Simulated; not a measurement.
System: LiPb, space group R-3m (No. 166).

The given structure:
```
Li Pb
1.0
     2.49350    1.43962    2.06267
    -2.49350    1.43962    2.06267
     0.00000   -2.87925    2.06267
Li Pb
1 1
Direct
  0.50000 0.50000 0.50000
  0.00000 0.00000 0.00000
```

One of the inputs:
```
crystal:
  lattice:
    - [2.4935002839, 1.4396230601, 2.06267]
    - [-2.4935002839, 1.4396230601, 2.06267]
    - [0.0, -2.8792461203, 2.06267]
  atoms:
    - { symbol: Li, position: [0.5, 0.5, 0.5] }
    - { symbol: Pb, position: [0.0, 0.0, 0.0] }
kpoints:
  mp_grid: { grid: [10, 10, 10] }
  band_path:
    path:
      - [0.0, 0.0, 0.0]
      - [0.5, 0.5, 0.5]
      - [0.5085850785, 0.4914149215, 0.5]
      - [0.5, -0.4914149215, 0.4914149215]
      - [0.5, 0.0, 0.0]
      - [0.0, 0.0, 0.0]
      - [0.4957074608, -0.4957074608, 0.0]
      - [0.5042925392, 0.0, 0.4957074608]
      - [0.5, 0.0, 0.5]
    npoints: 8
scf:
  occupations: { method: fermi_dirac, width: 0.03 }
hamiltonian:
  xc: pbesol
  pseudopotentials: { kind: all_electron, datasets: crystal }
output:
  forces: true
  stress: true
  eigenvalues: true
  efg: { contact_densities: true }
```

Command:
```bash
dft run input.yaml --threads 1 --pin off --max-ram 3072MiB --backend cpu --events-out ev --progress --plain --runs-dir out
```

How it was computed, with an electronic-structure code: periodic Kohn-Sham DFT of a crystal at fixed atoms, scaled to the stated factor times the given cell; pressure positive in compression. Level: PBEsol, no spin-orbit coupling.

- method: all-electron PAW
- relativity: scalar
- k mesh: 10×10×10
- occupations: Fermi–Dirac
- smearing width: 0.03 eV
- nucleus: Gaussian

V(given) is 22.21 Å³/atom.

Describe the result: the pressure and largest field gradient Vzz against V/V(given). The V/V(given) takes the values 0.94, 0.96, 0.98, 0.99, 1.00, 1.01, 1.02, 1.04, 1.06.

The pressure falls from 1.306 GPa at V/V(given) 0.94 to −2.614 GPa at 1.06, and changes sign near 0.97. The largest field gradient Vzz falls from 3.169 1e21 V/m² at V/V(given) 0.94 to 2.973 1e21 V/m² at 1.06. The volume at zero pressure from a fit of the pressures is 21.6 Å³/atom. The bulk modulus from that fit is 37.1 GPa.

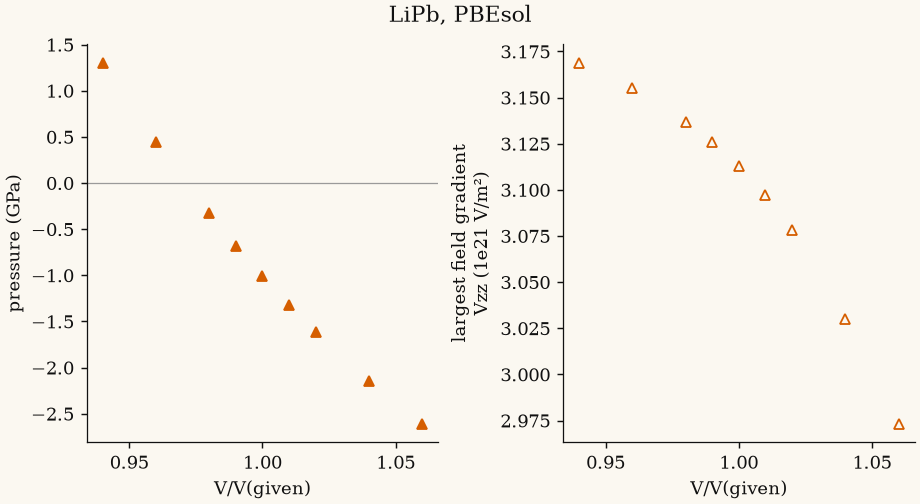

Limits of the calculation: field gradient without spin-orbit coupling on heavy atoms; no gap: field gradients move with the k mesh; no spin-orbit coupling on heavy atoms; the atomic fractions, and in a volume scan the shape, are frozen while scaling, which makes layered, chain and framework solids too stiff.

Timing: 8 timed runs behind this (inputs of 2 atoms) needed 7.1 to 12 s of wall time each (median 8.5 s), on one thread of Arm Neoverse V2. The hosts were shared, so the times are rough. The program was a development build.
